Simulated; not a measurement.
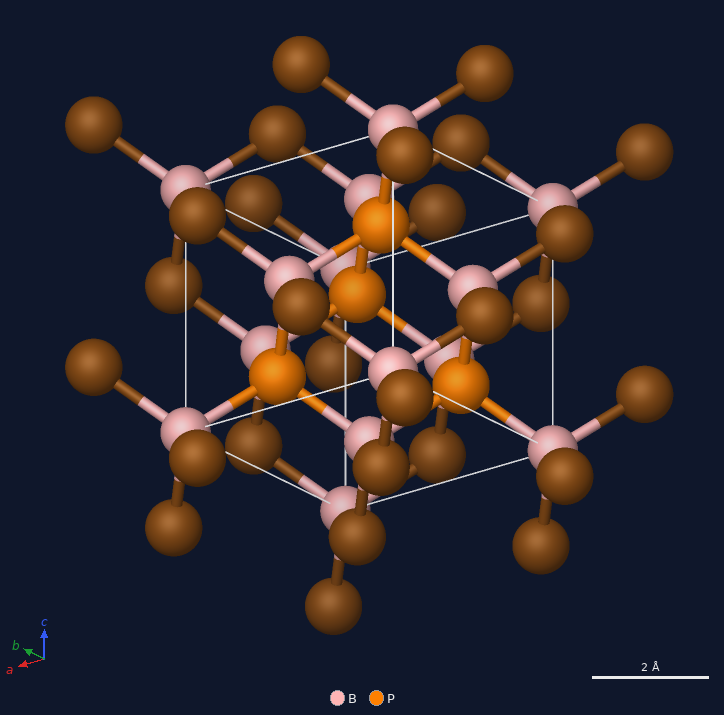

Crystal structure, ball-and-stick style, seen from a general direction. The edges of the conventional unit cell are marked. Bonded atoms from the next cells complete the picture, in fainter colours.

BP, space group F-43m (No. 216), a = 4.55 Å, b = 4.55 Å, c = 4.55 Å, α = 90.00°, β = 90.00°, γ = 90.00°.

Run with an electronic-structure code, DFT PBE, scalar-relativistic, plane waves, PAW and these settings: a basis cut at 420 eV, k-points about 0.24 Å⁻¹ apart, Gaussian smearing of 0.02 eV, no spin polarisation.

Metal or not?

Answer. A semiconductor at this level, with a gap of 1.25 eV on the k-mesh (the true edges may lie between mesh points, so the gap can be somewhat smaller).

Provenance: a structure as deposited in the Crystallography Open Database. Earlier steps of the study may have refined or changed the cell and positions. It was run through an electronic-structure code as a DFT input.

The run behind this (2 atoms in its input, 3 SCF iterations) took 99 s (wall time) on one thread of Arm Neoverse V1, with a peak memory of 0.59 GiB. The host was shared, and the program was a development build.
